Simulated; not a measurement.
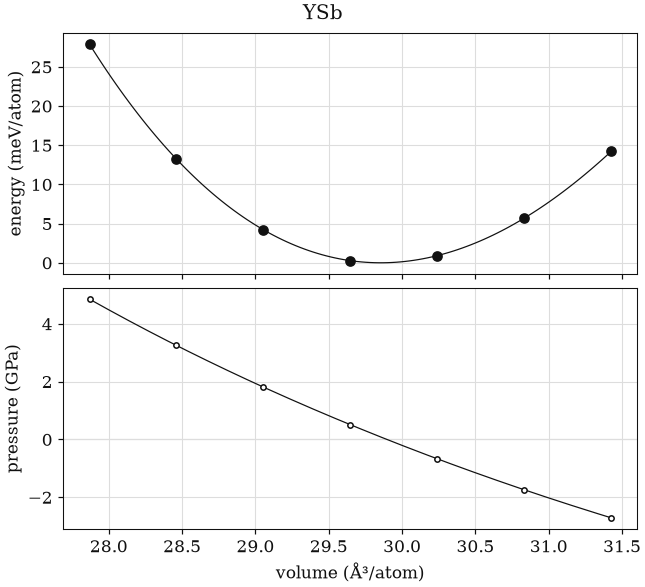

Energy and pressure against volume for YSb, space group Fm-3m (No. 225).

A third-order Birch–Murnaghan fit gives V0 = 29.85 Å³/atom, B0 = 60.1 GPa and B′ = 4.2. The energy is 27.90 meV/atom at volume 27.87 Å³/atom and 14.22 meV/atom at 31.43 Å³/atom; the lowest computed point is at volume 29.65 Å³/atom (0.28 meV/atom). The pressure falls from 4.85 GPa at volume 27.87 Å³/atom to −2.71 GPa at 31.43 Å³/atom, and changes sign near 29.90 Å³/atom.

Method: plane-wave DFT, spinors without magnetism; energies at scaled volumes of the given cell, shape and fractions fixed, counted from the fit's minimum, third-order Birch-Murnaghan fit. Level: PBE, spin-orbit coupling, no spin polarisation.

k mesh 8×8×8; occupations tetrahedron; potentials PseudoDojo standard; wave cutoff 1088 eV; density cutoff 4354 eV.

Cell as given: a = 4.377 Å, b = 4.377 Å, c = 4.377 Å, α = 60.00°, β = 60.00°, γ = 60.00°; 2 atoms.

The PBE equation of state with spin-orbit coupling behind this (2 atoms in its input) took 2.8 min on one thread of Arm Neoverse V2. The host was shared with other jobs. The program was a development build.
